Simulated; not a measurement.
**La2Ge4Pd3Pt: densities and their changes**

Space group P-4m2. The cell comes from a database of computed structures, not from a measurement.

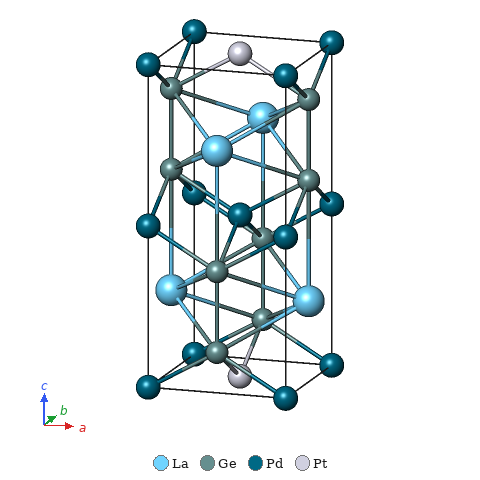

The conventional cell.

Input

```
crystal:
  lattice:
    - [4.446846, 0.0, 0.0]
    - [0.0, 4.446846, 0.0]
    - [0.0, 0.0, 10.197511]
  atoms:
    - { symbol: La, position: [0.5, 0.0, 0.74998] }
    - { symbol: La, position: [0.0, 0.5, 0.25002] }
    - { symbol: Ge, position: [0.0, 0.5, 0.875077] }
    - { symbol: Ge, position: [0.5, 0.0, 0.375506] }
    - { symbol: Ge, position: [0.5, 0.0, 0.124923] }
    - { symbol: Ge, position: [0.0, 0.5, 0.624494] }
    - { symbol: Pd, position: [0.0, 0.0, 0.5] }
    - { symbol: Pd, position: [0.0, 0.0, 0.0] }
    - { symbol: Pd, position: [0.5, 0.5, 0.5] }
    - { symbol: Pt, position: [0.5, 0.5, 0.0] }
basis:
  ecutwfc: 420
  fft_grid_basis: typed
kpoints:
  mp_grid: { grid: [8, 8, 4] }
hamiltonian:
  xc: pbe
  pseudopotentials: { kind: paw }
scf:
  occupations: { method: gaussian, width: 0.05 }
output:
  forces: true
  stress: true
  eigenvalues: true
  bader: true
  write_density: true
  volumetric_format: npy
  elf: true
```

Launched as:

```sh
dft run input.yaml --threads 2 --pin off --max-ram 4096MiB --backend cpu --events-out ev --progress --plain --runs-dir out
```

The picture shows the conventional cell (a = 4.45 Å, b = 4.45 Å, c = 10.20 Å, α = 90.00°, β = 90.00°, γ = 90.00°).

Computed with DFT PBE, scalar-relativistic, plane waves, PAW.

Core electrons are frozen (PAW), so the maps are meaningful between the atoms, not at the nuclei.

### 1. Bonding charge

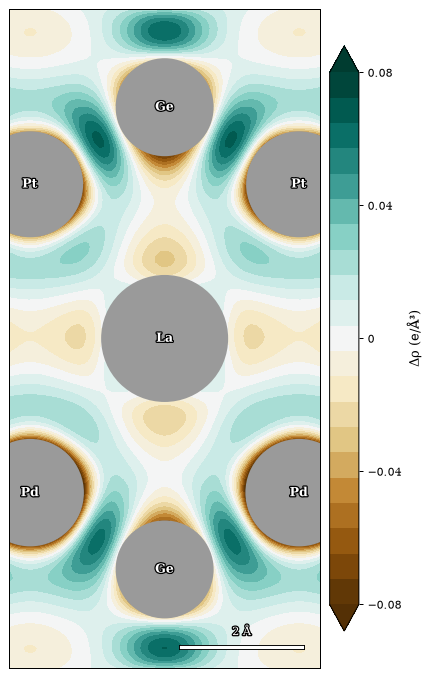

Deformation density (self-consistent density less superposed neutral spherical atoms): a map on the (100) plane of the conventional cell, with grey discs over the atomic cores. Cores are masked to 1.0 Å (La), 0.8 Å (Ge), 0.9 Å (Pd) and 0.9 Å (Pt).

What does the deformation density say about the bonding?

Ge–Ge (2.56 Å): Δρ is +0.06 e/Å³ at the midpoint.
Ge–Pd (2.56 Å): Δρ is +0.06 e/Å³ at the midpoint.
Ge–Pt (2.56 Å): Δρ is +0.06 e/Å³ at the midpoint.
Pd–Pd (3.14 Å): Δρ is +0.03 e/Å³ at the midpoint (this contact isn't in the plane drawn).
Over the whole cell, outside the masked cores, the largest gain, 0.07 e/Å³, lies 1.2 Å from a germanium nucleus and 1.3 Å from a platinum one, and the largest loss lies at the edge of the masked core of Pd.
In all about 0.25 e an atom is rearranged against the free atoms.
Bader charges: La +1.55, Ge −0.18 to −0.04, Pd −0.60 to −0.53 and Pt −0.95 e. Among metals such charges hang on how the charge between the atoms is shared out.

### 2. One group of states

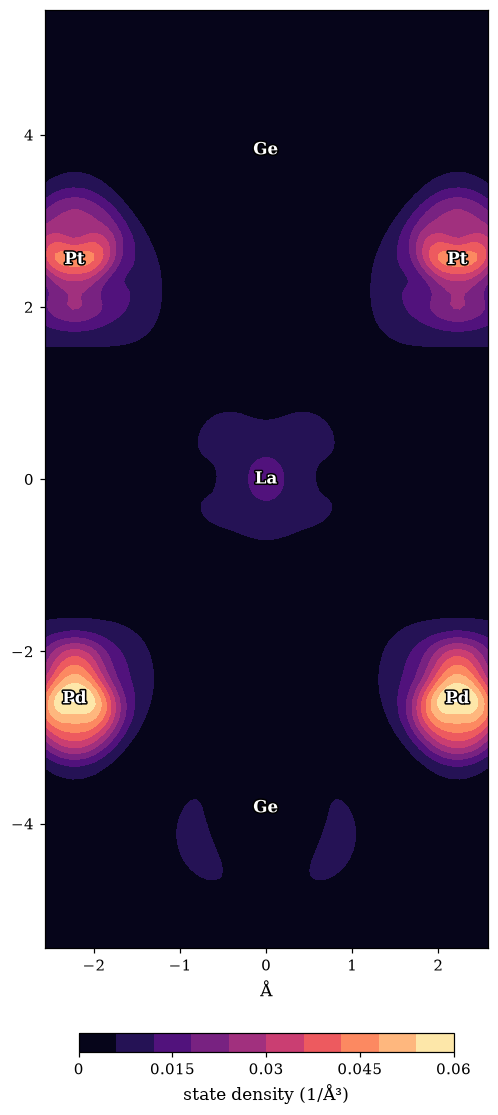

Density of the Kohn–Sham states from −0.25 to +0.25 eV about the Fermi level (the states at the Fermi level), scaled to one electron a cell: a map on the (100) plane of the conventional cell.

Describe these states.

Projected on a minimal set of atomic orbitals (Löwdin), they are Ge 4p (30 %), La 5d (30 %) and Pd 4d (20 %).
In space (atomic cells sized by Bader volumes) the density divides as Pd about 35 %, Ge about 30 %, La about 25 % and Pt about 15 %.

### 3. Change of volume

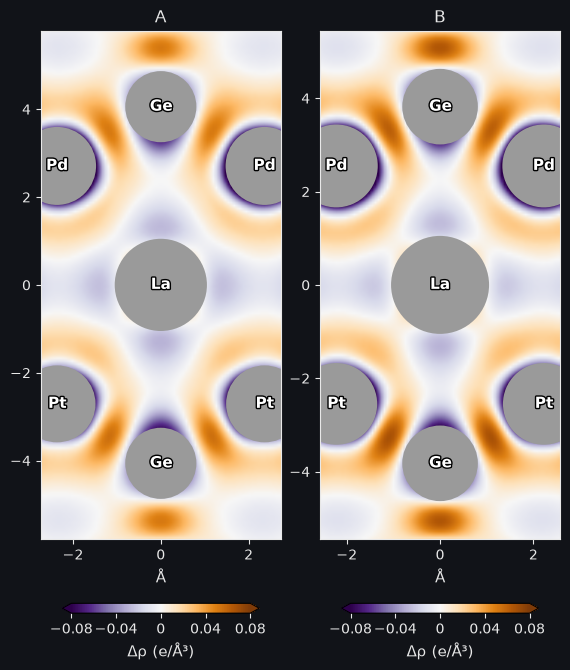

La2Ge4Pd3Pt: deformation density on the (010) plane of the conventional cell at two volumes, with the same fractional coordinates and one colour scale. Grey discs cover the cores.

Which panel is the larger cell, by how much, and what changes?

A is the larger cell: A has 120 % of the volume of B.
- From B to A, Ge–Ge goes from 2.56 to 2.72 Å, and Δρ at its midpoint from +0.06 to +0.05 e/Å³.
- From B to A, Ge–Pd goes from 2.56 to 2.72 Å, and Δρ at its midpoint from +0.06 to +0.05 e/Å³.
- From B to A, Ge–Pt goes from 2.56 to 2.72 Å, and Δρ at its midpoint from +0.06 to +0.05 e/Å³.
- The pressure is −2 GPa in B and −13 GPa in A.
- The rearranged charge is 0.25 e an atom in B and 0.25 e in A.
- The scaled cell isn't relaxed: forces reach 0.7 eV/Å.

### 4. Putting it together

The two pressures give a mean stiffness −ΔP/Δln V of about 65 GPa over this range, with the atoms held at their fractional positions.

Run times: 2.7 min (base cell), 2.5 min (state densities) and 2.8 min (scaled cell), on 2 threads of Arm Neoverse N1 (shared host).
